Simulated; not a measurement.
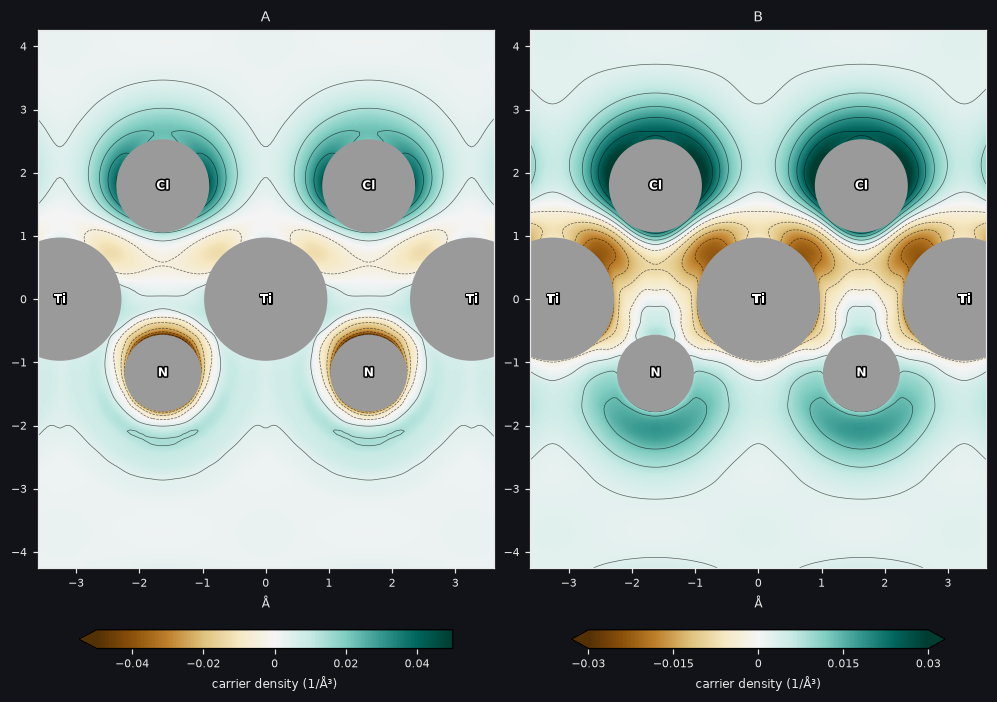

TiNCl, doped once with holes and once with electrons (0.25 e in the calculation's cell of 6 atoms, uniform background, atoms fixed). Each panel shows the carrier's density (positive where it sits) on the (010) plane of the conventional cell; grey discs cover the cores. Cores are masked to 1.0 Å (Ti), 0.6 Å (N) and 0.7 Å (Cl).

Space group Pmmn; not relaxed (largest force 0.6 eV/Å).

Theory: DFT r2SCAN, scalar-relativistic, plane waves, PAW.

Tell the hole from the electron.

Answer. A is the hole: outside the cores it is densest 0.7 Å from a nitrogen nucleus and 1.3 Å from a titanium one; it divides as Cl about 45 %, N about 40 % and Ti about 15 %. B is the electron: outside the cores it is densest at the edge of the masked core of Ti; it divides as Cl about 40 %, N about 30 % and Ti about 30 %. Shares are sums over atomic cells sized by the Bader volumes, which fill 15 % (Ti), 25 % (N) and 60 % (Cl) of the cell, so only an excess over these marks a preference; they are shares of the net change, screening included, and the band-edge orbitals themselves can be more concentrated.

Timing: 3 timed runs behind this (inputs of 6 atoms) needed 37 to 54 s of wall time each, on 2 threads of Intel Xeon at 2.7 GHz. Launch command: `dft run input.yaml --threads 2 --pin off --max-ram 4096MiB --backend cpu --events-out ev --progress --plain --runs-dir out`. The hosts were shared, and the program was a development build.
